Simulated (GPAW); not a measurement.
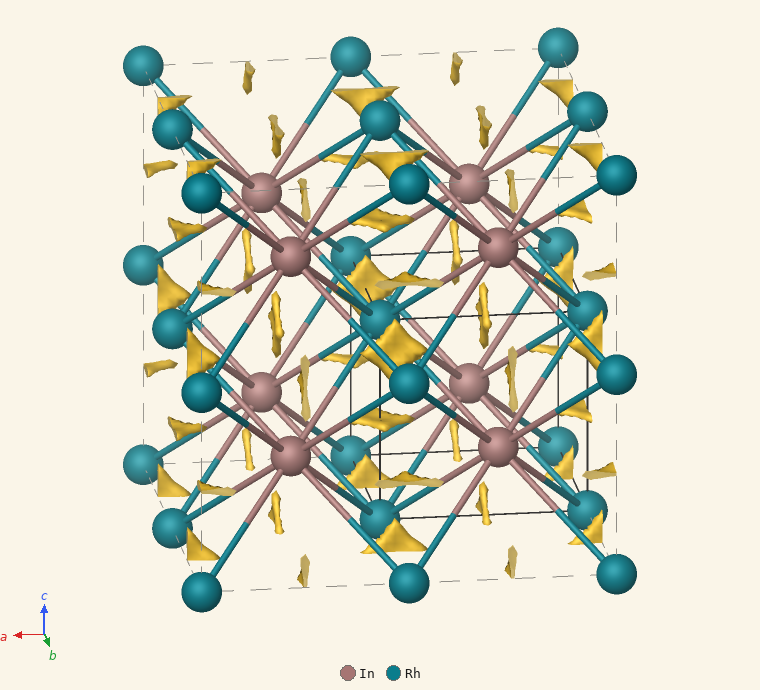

The yellow surface encloses the points that the centre of a probe sphere of radius 0.20 Å can occupy in InRh in space group Pm-3m, computed on a grid of about 0.13 Å (2×2×2 cells shown, view from a free direction; pale faces close the region where the box cuts it).

Hard-sphere model; metallic radii: In 1.67 Å, Rh 1.34 Å.

Origin of the cell: an entry of the Crystallography Open Database, as set up for an electronic-structure calculation.

```
In Rh
1.0
     3.19600    0.00000    0.00000
     0.00000    3.19600    0.00000
     0.00000    0.00000    3.19600
In Rh
1 1
Direct
  0.50000 0.50000 0.50000
  0.00000 0.00000 0.00000
```

Is the space open to the probe made of pockets or channels?

They are isolated pockets that do not connect across cells.

What share of the cell can the probe's centre reach?

About 1.2 % of the volume (0.4 Å³ of 32.6 Å³).

Give the largest included and the largest free sphere.

The largest sphere that fits anywhere has a diameter of 0.63 Å; the largest that can travel through the crystal, about 0.2 Å.

How does the connectivity change as the probe shrinks?

Below a radius of about 0.12 Å the space forms a three-dimensional network. These are grid estimates, good to about 0.05 Å.

The PBE single point behind this (2 atoms in its input) took 17 s of wall time on one thread of Arm Neoverse V1. The host was shared with other jobs.
